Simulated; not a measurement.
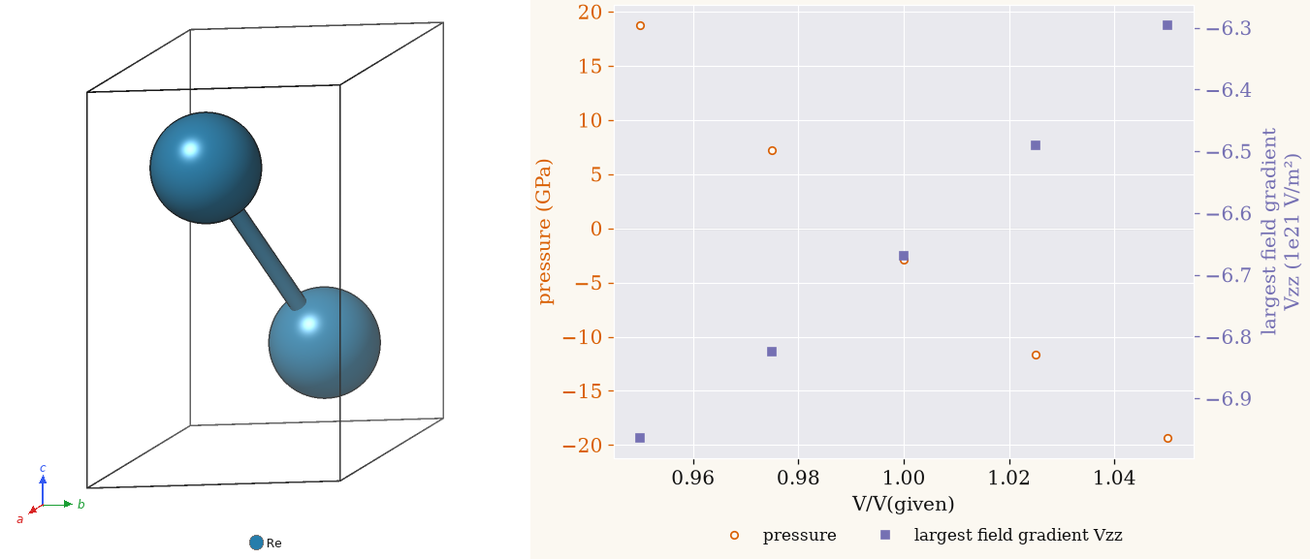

Plotted: pressure and largest field gradient Vzz against V/V(given) for Re, space group P6_3/mmc (No. 194). The conventional cell is drawn beside the plot.

Starting cell:
```cif
data_structure
_symmetry_space_group_name_H-M 'P 1'
_symmetry_Int_Tables_number 1
_cell_length_a 2.7653
_cell_length_b 2.7653
_cell_length_c 4.4736
_cell_angle_alpha 90.000
_cell_angle_beta 90.000
_cell_angle_gamma 120.000
_cell_volume 29.63
loop_
_atom_site_label
_atom_site_type_symbol
_atom_site_fract_x
_atom_site_fract_y
_atom_site_fract_z
_atom_site_occupancy
Re1 Re 0.33333 0.66667 0.25000 1
Re2 Re 0.66667 0.33333 0.75000 1
```

Calculation: periodic Kohn-Sham DFT of a crystal at fixed atoms, scaled to the stated factor times the given cell; pressure positive in compression. Level: r2SCAN.

- method: frozen-core PAW
- relativity: scalar
- k mesh: 14×14×8
- occupations: Fermi–Dirac
- smearing width: 0.08 eV
- wave cutoff: 500 eV
- PAW set: soft_2

V(given) is 14.81 Å³/atom.

> Read off the course of the pressure.

It falls from 18.8 GPa at V/V(given) 0.950 to −19.3 GPa at 1.050, and changes sign near 0.993.

> How does the largest field gradient Vzz vary with V/V(given)?

It rises from −6.964 1e21 V/m² at V/V(given) 0.950 to −6.296 1e21 V/m² at 1.050.

Limits of the calculation: PAW files made with PBE; field gradient without spin-orbit coupling on heavy atoms; no gap: field gradients move with the k mesh; no spin-orbit coupling on heavy atoms; the atomic fractions, and in a volume scan the shape, are frozen while scaling, which makes layered, chain and framework solids too stiff.

Run times: 5 timed runs behind this (inputs of 2 atoms) needed 21 to 69 s of wall time each (median 32 s), on one thread (processor not recorded). Launch command: `dft run input.yaml --threads 1 --pin off --max-ram 2048MiB --backend cpu --events-out ev --progress --plain --runs-dir out`. The program was a development build.
